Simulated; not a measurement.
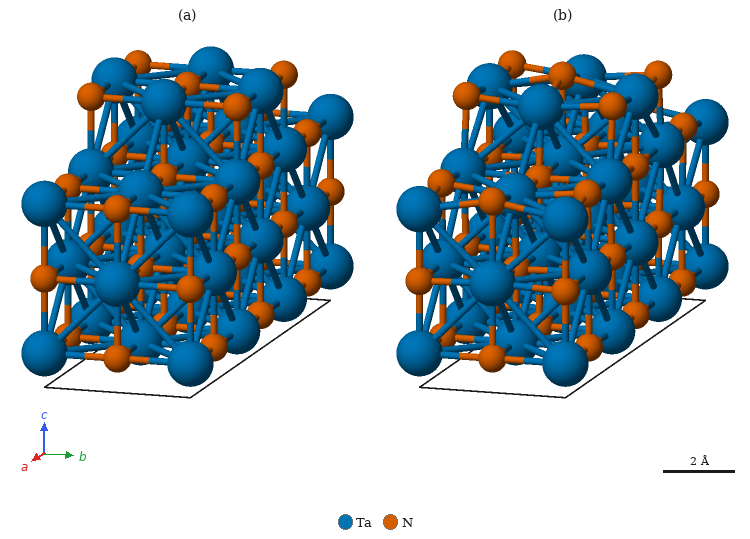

The structure of a slab of composition TaN (cut from the Fm-3m phase) before (left) and after (right) a constrained relaxation, at one scale.

The picture is a ball-and-stick view of the cell of the calculation, outlined in the plane, without the vacuum (origin shifted), seen slightly off an axis.

Case: stripe over 1.5 of 3 cells, two steps. 12 atoms are held fixed.

The calculation used DFT PBEsol, scalar-relativistic, plane waves, PAW. (plane-wave cutoff 420 eV; k-point mesh 3 × 8 × 1; occupations gaussian; smearing width 0.1 eV; no spin polarisation; dipole correction; atoms relaxed in a fixed cell; force threshold 0.02 eV/Å; at most 45 steps)

**Summarise the run.**

Over 8 accepted moves (9 points after the start) the energy falls by 2.483 eV per cell of the calculation. The largest force component left free by the constraints goes from 3.2 to 0.018 eV/Å. 1 step only repeated the SCF at the same geometry. An N atom moves most: 0.29 Å along the normal (+c). By element the largest moves are N 0.29 Å, Ta 0.27 Å. The cell doesn't change. Near-neighbour distances that change, for instance: Ta–Ta 3.094 → 2.786 Å, Ta–Ta 3.094 → 3.381 Å, N–Ta 2.188 → 2.451 Å, N–Ta 2.188 → 2.420 Å. Among the angles between lasting bonds that change: Ta–N–Ta 180.0° → 152.9°, Ta–N–Ta 180.0° → 156.2°, Ta–N–Ta 180.0° → 160.4°.

Run time: a run of the PBEsol relaxation behind this (42 atoms in its input) took 15 min of wall time on 4 threads of Intel Xeon Platinum 8259CL (Skylake/Cascade Lake), with a peak memory of 5.1 GiB. Command: `dft run input.yaml --threads 4 --pin off --max-ram 11264MiB --backend cpu --events-out ev --progress --plain --runs-dir out`. The host was shared, and the program was a development build.
